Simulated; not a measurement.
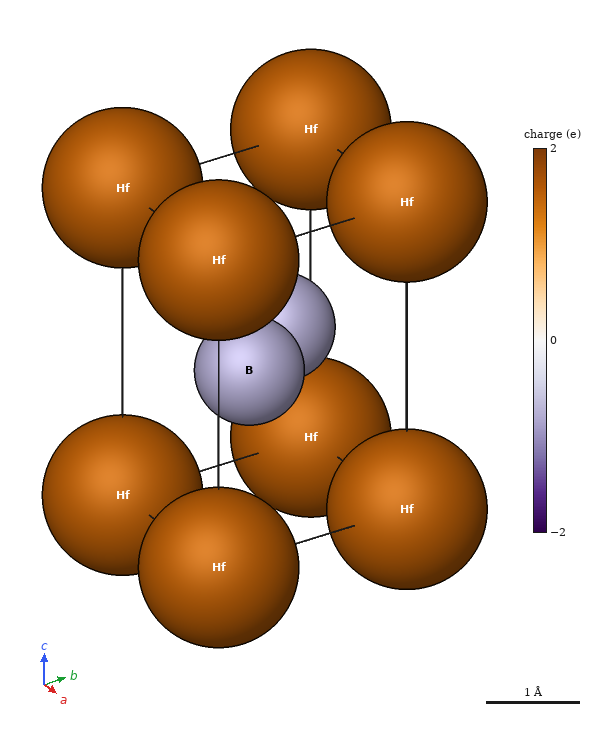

This spheres-only model is shown slightly off an axis. Lines trace the edges of the simulation cell. The atoms of this HfB$_{2}$ cell are coloured by their Bader charge.

Computational set-up: DFT PBEsol, scalar-relativistic, plane waves, PAW, E_cut = 420 eV, Brillouin-zone sampling on an 18×18×12 mesh, Gaussian smearing of 0.1 eV, no spin polarisation.

Question: What do the colours say about charge transfer?

Answer: Most positive: Hf; most negative: B. Charges: about Hf +1.5 e; B -0.8 e.

The cell started as a structure as deposited in the Crystallography Open Database. Earlier steps of the study may have refined or changed the cell and positions. An electronic-structure calculation with the program was run on it.

Cost: a run of the PBEsol single point behind this (3 atoms in its input) took 1.9 min of wall time on one thread of Intel Xeon at 2.5 GHz (Skylake/Cascade Lake), with a peak memory of 0.56 GiB. The host was shared, and the program was a development build.
